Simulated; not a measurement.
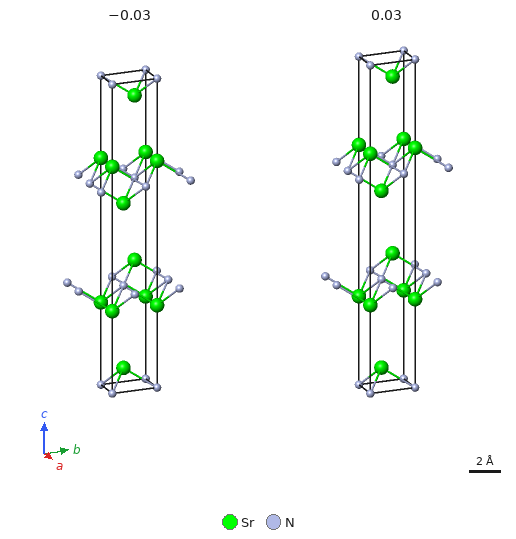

Solid Sr2N (set up in R-3m), under strain along c alone (the other axes held, atoms relaxed), with energies (extrapolated to zero smearing) counted from the relaxed crystal, which is the row at zero. The picture shows the first and the last member. The picture is a ball-and-stick view of the cell of the calculation, seen slightly off an axis.

Computed with an electronic-structure code: DFT PBE, scalar-relativistic, plane waves, PAW. Set-up: plane-wave cutoff 420 eV; k-point mesh 12 × 12 × 2; occupations gaussian; smearing width 0.1 eV; no spin polarisation; atoms relaxed in a fixed cell; force threshold 0.008 eV/Å.

```csv
strain,energy (meV/atom),a (Å),c (Å)
−0.03,3.85,3.850,20.293
−0.02,1.68,3.850,20.502
−0.01,0.42,3.850,20.711
0.0,0.00,3.850,20.920
0.01,0.37,3.850,21.130
0.02,?,?,?
0.03,3.27,3.850,21.548
```

Question: One row is withheld. What does the calculation give there?

Answer: A parabola through three neighbouring rows (0.0, 0.01, 0.03) gives, with Lagrange weights, (−0.3333)(0.00) + (1.0000)(0.37) + (0.3333)(3.27) = 1.46 meV/atom. The calculation gives 1.48 meV/atom (a = 3.850 Å, c = 21.339 Å). The estimate is 0.02 meV/atom too low. From the first member to the last: Sr–Sr 3.512 → 3.542 Å, N–Sr 2.606 → 2.616 Å.

The whole series:

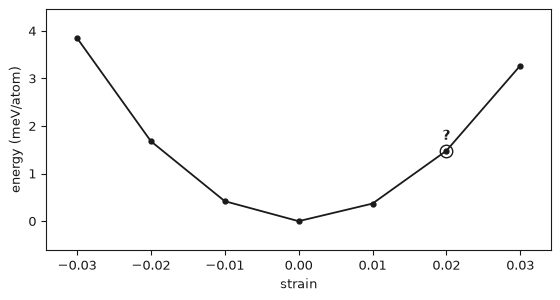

Wall times with 9 atoms in the input, where recorded: PBE single point, 29 s; PBE relaxation (6 runs), 85 s to 1.9 min each. They ran on one thread (processor not recorded). This isn't a like-for-like benchmark. The program was a development build.
